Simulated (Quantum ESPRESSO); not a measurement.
Run report: Rh, single-point calculation (part 2 of 2)

The same run, continued: Rh (1 atom in the cell); Kohn-Sham DFT of a periodic cell, PBEsol, GBRV 1.5 PBEsol, no spin polarisation (Quantum ESPRESSO 7.5); cutoff 612.26 eV, 12×12×12 k-mesh, fermi-dirac of 0.05 eV. The structure derives from an entry of the Crystallography Open Database. The volume is scaled by 1.04.

What the program printed, continued
```
   -26.0738 -26.0013 -25.9768  13.1923  17.0543  17.6164  17.6636  19.0785
    19.4510  37.6578  39.3709  41.9073  43.4856

          k = 0.2357 0.0000-0.0000 (   504 PWs)   bands (ev):

   -26.1304 -26.0288 -26.0288  13.8195  16.5563  18.0844  18.0844  18.5831
    19.7099  38.5778  39.6099  41.0954  41.0954

          k = 0.2946 0.0589-0.0589 (   493 PWs)   bands (ev):

   -26.2366 -26.0571 -26.0530  14.5047  16.2601  17.9687  18.3696  18.9683
    19.9326  37.6395  39.1508  40.3508  41.3309

          k = 0.3536 0.1179-0.1179 (   491 PWs)   bands (ev):

   -26.3706 -26.0838 -26.0818  15.0599  16.3380  17.5467  18.3868  20.1685
    20.3658  34.7834  38.5262  39.7062  41.7616

          k = 0.4125 0.1768-0.1768 (   493 PWs)   bands (ev):

   -26.4879 -26.1216 -26.0964  15.1024  16.7856  17.4879  18.2158  20.7983
    21.8517  31.7241  37.5092  39.3110  41.1175

          k =-0.2357-0.4714 0.4714 (   484 PWs)   bands (ev):

   -26.5575 -26.1567 -26.0971  15.0637  16.7356  18.0362  18.0925  20.9059
    23.7196  29.1181  36.7414  39.5393  39.9526

          k =-0.1768-0.4125 0.4125 (   486 PWs)   bands (ev):

   -26.5632 -26.1783 -26.0836  15.1260  16.7494  17.9511  18.3233  20.5587
    24.2793  28.6896  36.3204  39.2026  40.6486

          k =-0.1179-0.3536 0.3536 (   495 PWs)   bands (ev):

   -26.5062 -26.1781 -26.0596  15.2870  16.9383  17.8156  18.0057  19.8720
    23.0211  30.9806  36.2835  39.3000  42.5710

          k =-0.0589-0.2946 0.2946 (   495 PWs)   bands (ev):

   -26.4056 -26.1514 -26.0313  15.3841  16.7907  17.3798  18.2010  19.0790
    21.6966  33.8715  36.6360  40.3167  44.0251

          k = 0.0000-0.2357 0.2357 (   487 PWs)   bands (ev):

   -26.2938 -26.0986 -26.0064  14.8291  16.5581  17.6713  18.3055  18.5865
    20.5666  36.1715  37.4932  42.2100  42.2439

          k = 0.3536 0.0000 0.0000 (   480 PWs)   bands (ev):

   -26.2872 -26.0893 -26.0893  14.8161  15.8441  18.4596  18.9172  18.9172
    20.0644  38.6428  38.8612  38.8612  40.1896

          k = 0.4125 0.0589-0.0589 (   493 PWs)   bands (ev):

   -26.3800 -26.1241 -26.1175  15.0803  15.6046  18.3084  19.1735  20.1456
    20.4055  36.1207  37.7826  38.1193  41.2102

          k = 0.4714 0.1179-0.1179 (   491 PWs)   bands (ev):

   -26.4653 -26.1729 -26.1340  15.1394  15.7688  18.0328  19.0670  20.8481
    22.1062  33.0001  36.8050  37.2659  41.2119

          k =-0.1768-0.5303 0.5303 (   487 PWs)   bands (ev):

   -26.5123 -26.2311 -26.1347  15.1933  16.1060  17.8537  18.8587  20.9644
    24.4519  30.0435  35.5297  37.5429  40.5490

          k =-0.1179-0.4714 0.4714 (   481 PWs)   bands (ev):

   -26.5107 -26.2813 -26.1193  15.4164  16.3647  17.6954  18.6810  20.6121
    26.2286  28.4204  34.4411  38.7192  39.9139

          k =-0.0589-0.4125 0.4125 (   490 PWs)   bands (ev):

   -26.4747 -26.2961 -26.0919  15.7826  16.5889  17.2865  18.5843  19.9416
    24.8671  30.6856  33.7530  39.6288  40.6286

          k = 0.0000-0.3536 0.3536 (   489 PWs)   bands (ev):

   -26.4392 -26.2457 -26.0597  16.0507  16.5845  16.9980  18.5182  19.2704
    23.2214  33.3663  33.9760  39.7623  42.8713

          k = 0.4714 0.0000-0.0000 (   480 PWs)   bands (ev):

   -26.4389 -26.1495 -26.1495  14.8578  15.2062  19.8727  19.9253  19.9253
    20.4376  36.2895  36.2895  36.7608  41.6400

          k = 0.5303 0.0589-0.0589 (   484 PWs)   bands (ev):

   -26.4983 -26.1873 -26.1695  14.7737  15.0749  19.4872  20.0171  20.8439
    22.0227  34.1440  35.2937  35.4692  42.0378

          k =-0.1179-0.5893 0.5893 (   482 PWs)   bands (ev):

   -26.5202 -26.2501 -26.1721  14.8369  15.2976  18.9343  19.8055  21.0340
    24.5187  31.3766  33.8807  35.5760  41.7054

          k =-0.0589-0.5303 0.5303 (   485 PWs)   bands (ev):

   -26.4894 -26.3305 -26.1568  15.0774  15.7837  18.2583  19.5255  20.7464
    27.2091  28.9164  32.6363  36.6668  41.0779

          k =-0.0000-0.4714 0.4714 (   498 PWs)   bands (ev):

   -26.4120 -26.4084 -26.1275  15.4862  16.3556  17.5059  19.1443  20.2540
    26.7386  29.8888  31.9964  38.4925  40.3515

          k = 0.5893 0.0000-0.0000 (   488 PWs)   bands (ev):

   -26.5468 -26.1933 -26.1933  14.4562  14.7766  20.7241  20.8442  20.8442
    22.1488  33.7469  34.2899  34.2899  42.4901

          k =-0.0589-0.6482 0.6482 (   480 PWs)   bands (ev):

   -26.5645 -26.2241 -26.1994  14.4406  14.7848  20.3727  20.5823  21.1309
    24.0003  32.3704  33.0337  34.0866  42.5315

          k = 0.0000-0.5893 0.5893 (   482 PWs)   bands (ev):

   -26.5368 -26.2814 -26.1860  14.6786  15.1419  19.3513  20.2184  20.9773
    26.0368  30.6876  32.1268  34.9720  42.0111

          k =-0.7071 0.0000 0.0000 (   468 PWs)   bands (ev):

   -26.5856 -26.2093 -26.2093  14.2726  14.6261  20.8320  21.2408  21.2408
    23.4681  32.0956  33.5157  33.5157  42.6315

          k = 0.2357 0.1179 0.0000 (   496 PWs)   bands (ev):

   -26.1898 -26.0475 -26.0074  14.0979  16.5969  17.8563  18.0902  18.7882
    19.8222  37.8951  38.3421  41.3920  42.7567

          k = 0.2946 0.1768-0.0589 (   491 PWs)   bands (ev):

   -26.3183 -26.0903 -26.0270  14.8821  16.5130  17.5806  18.2627  19.1179
    20.4993  35.6305  38.0306  41.0793  42.5478

          k = 0.3536 0.2357-0.1179 (   494 PWs)   bands (ev):

   -26.4500 -26.1219 -26.0526  15.1184  17.1666  17.2227  18.1129  19.8953
    21.5558  32.7256  37.4137  39.7866  43.0302

          k =-0.2946-0.4125 0.5303 (   487 PWs)   bands (ev):

   -26.5465 -26.1400 -26.0750  15.0179  16.9230  17.8495  18.2175  20.5356
    22.9433  29.9225  36.9039  39.1260  41.7722

          k =-0.2357-0.3536 0.4714 (   490 PWs)   bands (ev):

   -26.5817 -26.1456 -26.0841  14.9615  16.8212  17.8204  18.5909  20.7499
    23.9104  28.4460  36.7147  39.0331  41.0049

          k = 0.3536 0.1179 0.0000 (   489 PWs)   bands (ev):

   -26.3246 -26.1104 -26.0688  15.0766  15.9689  17.7310  18.9107  19.2693
    20.4854  36.6931  37.6983  39.8055  41.3629

          k = 0.4125 0.1768-0.0589 (   491 PWs)   bands (ev):

   -26.4221 -26.1596 -26.0919  15.4038  16.0754  17.3914  18.9334  20.0062
    21.6979  34.0463  36.8150  38.3809  42.2367

          k =-0.2357-0.4714 0.5893 (   488 PWs)   bands (ev):

   -26.4982 -26.2002 -26.1126  15.3784  16.4156  17.3573  18.7064  20.6221
    23.4698  31.0085  36.5727  37.2286  41.7773

          k =-0.1768-0.4125 0.5303 (   488 PWs)   bands (ev):

   -26.5318 -26.2311 -26.1169  15.4353  16.3917  17.6931  18.4830  20.7299
    25.3733  28.6273  35.9888  37.2123  41.2215

          k =-0.1179-0.3536 0.4714 (   488 PWs)   bands (ev):

   -26.5164 -26.2434 -26.1024  15.5930  16.4409  17.5809  18.4514  20.3961
    24.9172  29.4629  35.3318  37.8986  41.6639

          k =-0.0589-0.2946 0.4125 (   490 PWs)   bands (ev):

   -26.4624 -26.2241 -26.0759  15.7843  16.7261  16.8704  18.6299  19.7334
    23.2372  32.2516  35.1708  38.7197  43.1751

          k = 0.0000-0.2357 0.3536 (   490 PWs)   bands (ev):

   -26.3910 -26.1678 -26.0475  15.6832  16.2806  17.1661  18.8412  18.9612
    21.7426  34.7903  35.9358  39.8328  43.1958

          k = 0.4714 0.1179-0.0000 (   483 PWs)   bands (ev):

   -26.4470 -26.1729 -26.1378  15.1323  15.3914  18.3631  19.9181  20.1074
    21.6856  35.1175  35.6142  36.8417  42.2670

          k =-0.1768-0.5303 0.6482 (   483 PWs)   bands (ev):

   -26.4914 -26.2284 -26.1566  15.1694  15.5527  18.0854  19.6909  20.6952
    23.6765  32.3449  35.1460  35.4457  42.4917

          k =-0.1179-0.4714 0.5893 (   491 PWs)   bands (ev):

   -26.4945 -26.2937 -26.1578  15.3036  15.9295  17.7612  19.3113  20.8380
    26.1097  29.5862  34.0712  35.7336  42.0630

          k =-0.0589-0.4125 0.5303 (   487 PWs)   bands (ev):

   -26.4598 -26.3487 -26.1393  15.6332  16.2830  17.3246  19.0348  20.5128
    26.9220  29.1918  32.9571  36.8555  41.9226

          k =-0.0000-0.3536 0.4714 (   491 PWs)   bands (ev):

   -26.4494 -26.3229 -26.1084  16.1006  16.5306  16.7013  18.9372  19.9761
    25.0242  31.9849  32.4283  37.9792  42.4793

          k =-0.1179-0.5893 0.7071 (   481 PWs)   bands (ev):

   -26.5311 -26.2184 -26.1910  14.7104  14.9979  19.3827  20.5005  20.8415
    23.6751  33.3140  33.7717  34.0507  42.9838

          k =-0.0589-0.5303 0.6482 (   483 PWs)   bands (ev):

   -26.5221 -26.2760 -26.1940  14.8626  15.2658  18.8208  20.0469  21.0672
    25.9043  31.1490  32.6191  34.1863  42.8986

          k =-0.0000-0.4714 0.5893 (   487 PWs)   bands (ev):

   -26.4705 -26.3512 -26.1736  15.1868  15.8072  18.0159  19.5512  20.8461
    28.1064  28.9663  31.9236  35.3888  42.4121

          k =-0.7071 0.1179-0.0000 (   480 PWs)   bands (ev):

   -26.5609 -26.2350 -26.2109  14.5197  14.8594  19.9257  20.4895  21.2415
    24.9859  31.8868  33.0365  33.1716  43.2341

          k =-0.2357-0.4714 0.7071 (   481 PWs)   bands (ev):

   -26.4577 -26.2366 -26.1165  15.8453  15.9215  17.0721  19.4933  19.9134
    23.4032  33.4786  34.0063  37.1277  43.8853

          k =-0.1768-0.4125 0.6482 (   489 PWs)   bands (ev):

   -26.4745 -26.2941 -26.1426  15.8484  16.1611  16.9849  19.1763  20.4973
    25.3842  30.7576  33.9177  35.9259  43.5221

          k =-0.1179-0.3536 0.5893 (   482 PWs)   bands (ev):

   -26.4784 -26.3157 -26.1538  15.9302  16.0582  17.1508  18.9666  20.7252
    27.2052  28.5648  34.5267  34.9827  43.1044

          k =-0.1179-0.4714 0.7071 (   491 PWs)   bands (ev):

   -26.4874 -26.2867 -26.1844  15.3395  15.6490  17.7599  19.7490  20.8342
    25.6715  32.3475  32.3768  34.1537  44.2212

          k =-0.0589-0.4125 0.6482 (   488 PWs)   bands (ev):

   -26.4508 -26.3509 -26.1946  15.4918  16.0888  17.2989  19.3176  21.0429
    27.9807  29.7418  32.4600  33.6143  44.4233

          k = 0.0000-0.3536 0.5893 (   491 PWs)   bands (ev):

   -26.4238 -26.3791 -26.1763  15.7286  16.5482  16.6872  19.1812  20.8283
    27.4294  30.3395  31.9136  34.6805  44.4523

          k =-0.7071 0.2357 0.0000 (   490 PWs)   bands (ev):

   -26.4931 -26.3049 -26.2142  15.1234  15.5495  18.1618  19.6842  21.2430
    27.3241  31.4470  31.6682  32.7672  44.3213

          k =-0.7071 0.3536 0.0000 (   488 PWs)   bands (ev):

   -26.3995 -26.3995 -26.2158  15.5221  16.6673  16.6673  19.1801  21.2438
    29.6552  29.6552  31.2423  32.6337  46.2695

     the Fermi energy is    20.3291 ev

!    total energy              =    -171.15889518 Ry
     estimated scf accuracy    <          1.5E-10 Ry
     smearing contrib. (-TS)   =      -0.00065193 Ry
     internal energy E=F+TS    =    -171.15824325 Ry

     The total energy is F=E-TS. E is the sum of the following terms:
     one-electron contribution =     -25.02522530 Ry
     hartree contribution      =      25.55292640 Ry
     xc contribution           =     -29.73435258 Ry
     ewald contribution        =    -141.95159176 Ry

     convergence has been achieved in   7 iterations

     negative rho (up, down):  5.755E-02 0.000E+00

     Forces acting on atoms (cartesian axes, Ry/au):

     atom    1 type  1   force =     0.00000000    0.00000000    0.00000000

     Total force =     0.000000     Total SCF correction =     0.000000

     Computing stress (Cartesian axis) and pressure

     negative rho (up, down):  5.755E-02 0.000E+00
          total   stress  (Ry/bohr**3)                   (kbar)     P=     -130.07
  -0.00088421  -0.00000000  -0.00000000         -130.07       -0.00       -0.00
  -0.00000000  -0.00088421  -0.00000000           -0.00     -130.07       -0.00
  -0.00000000  -0.00000000  -0.00088421           -0.00       -0.00     -130.07

=------------------------------------------------------------------------------=
   JOB DONE.
=------------------------------------------------------------------------------=
```

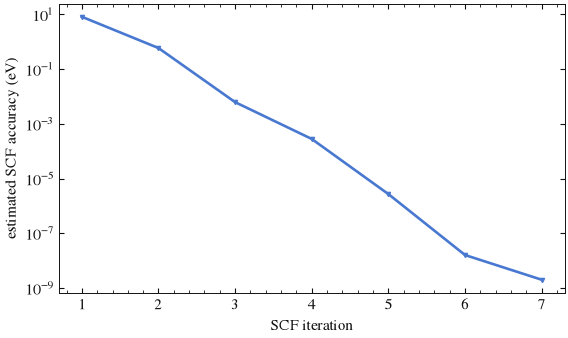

*Convergence of the self-consistent field: estimated SCF accuracy against the iteration.*

The field takes 7 iterations in all.

This output came from the following input.

The input
```
&CONTROL
  calculation = 'scf'
  prefix = 'pwscf'
  outdir = './tmp'
  pseudo_dir = './pseudo'
  tprnfor = .true.
  tstress = .true.
  disk_io = 'nowf'
/
&SYSTEM
  ibrav = 0
  nat = 1
  ntyp = 1
  ecutwfc = 45
  ecutrho = 360
  nbnd = 13
  occupations = 'smearing'
  smearing = 'fd'
  degauss = 0.00367493
/
&ELECTRONS
  conv_thr = 2d-10
  electron_maxstep = 120
  mixing_beta = 0.5
/
ATOMIC_SPECIES
Rh   102.9055 rh_pbesol_v1.4.uspp.F.UPF
CELL_PARAMETERS angstrom
   0.0000000000    1.9228245745    1.9228245745
   1.9228245745    0.0000000000    1.9228245745
   1.9228245745    1.9228245745    0.0000000000
ATOMIC_POSITIONS crystal
Rh     0.0000000000    0.0000000000    0.0000000000
K_POINTS automatic
12 12 12 0 0 0
```

Run as:
```bash
OMP_NUM_THREADS=1 mpirun -n 2 pw.x -nk 2 -in pw.in > pw.out
```

Key numbers

| quantity | value |
| --- | --- |
| outcome | converged |
| space group (tolerance 0.01 Å) | Fm-3m (225) |
| electrons treated | 15 |
| free energy | −2328.7354 eV |
| Fermi energy | 20.329 eV |
| gap on the k-point mesh | none (metallic) |
| pressure | −13.01 GPa |
| largest force (length of the vector) | under 0.001 eV/Å |
| hardware | 2 threads of Arm Neoverse V2, 24 GiB of memory available, shared host |
| wall time | 3.8 s (CPU time 7.4 s) |
| peak memory | 0.14 GiB |

Notes

Notes on the run: negative rho. The cell is under a tension of 13.0 GPa at this level, so it is not at its equilibrium volume.
